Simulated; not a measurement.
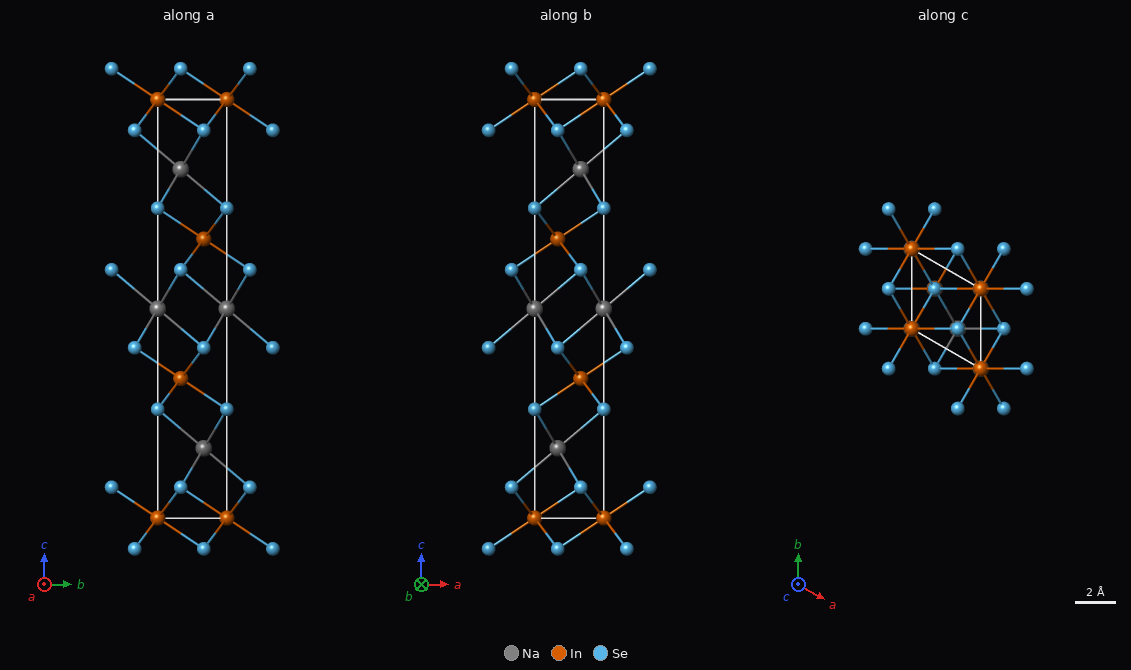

Shown here is a ball-and-stick view of the crystal, taken along the a axis, along the b axis and along the c axis. One conventional unit cell is framed, with atoms on its boundary repeated. A few atoms beyond the faces are included.

The composition is NaInSe2.

**Give the prototype.**

Α-NaFeO₂ type.

**What are the neighbours of In?**

Each In has six Se in an octahedral arrangement at about 2.8 Å.

**What is the coordination of Na?**

Each Na has six Se in a distorted octahedral arrangement at about 3.1 Å.

The initial geometry was a structure as deposited in the Crystallography Open Database. Earlier steps of the study may have refined or changed the cell and positions. It was run through an electronic-structure code as a DFT input.

The run behind this (4 atoms in its input, 2 SCF iterations) needed 32 s (wall time) on one thread (processor not recorded). The program was a development build.
